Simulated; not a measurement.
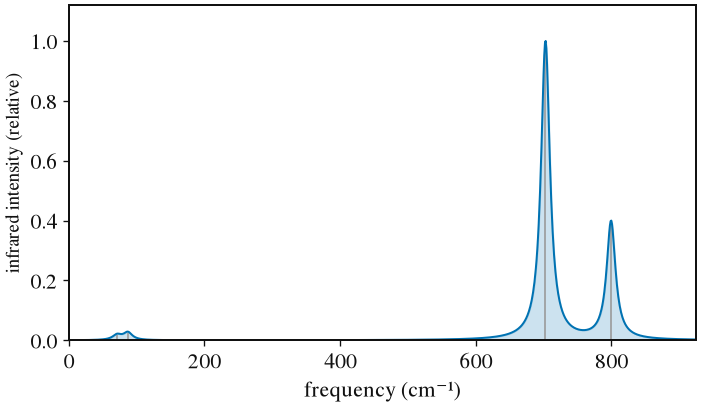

Infrared spectrum of the zone-centre phonons for BaHI, space group P4/nmm (No. 129). Lines are broadened by Lorentzians of 16 cm⁻¹ full width; the spectrum is scaled to its strongest line. These are zero-field (TO) frequencies; inactive modes don't show.

The strongest infrared line is at 702.8 cm⁻¹, followed by 799.4 (39 % of it).

Computed with an electronic-structure code: perturbation theory at the zone centre of a relaxed insulator, optical modes (intensities summed over a level), dielectric tensors and Born charges, a negative frequency is imaginary, spin-unpolarised plane waves. Level: PBEsol.

```csv
setting,value
periodic directions,3
potentials,PAW
wave cutoff,420 eV
k mesh,4×4×4
```

Starting cell:
```xyz
6
Lattice="4.6682 0.0000 0.0000 0.0000 4.6682 0.0000 0.0000 0.0000 7.5444" Properties=species:S:1:pos:R:3 pbc="T T T"
Ba    0.0000    2.3341    1.3036
Ba    2.3341    0.0000    6.2407
H     0.0000    0.0000    0.0000
H     2.3341    2.3341    0.0000
I     0.0000    2.3341    4.9858
I     2.3341    0.0000    2.5586
```

Note: empty bands loosely converged; response not fully shown to be converged on the k mesh; reference bands not vouched for.

Time and hardware: the PBEsol phonon run behind this took 18 s on one NVIDIA H100 GPU, with 2 threads of AMD EPYC 7R13 (Zen 3). The host was shared, so the time is rough. The program was a development build.
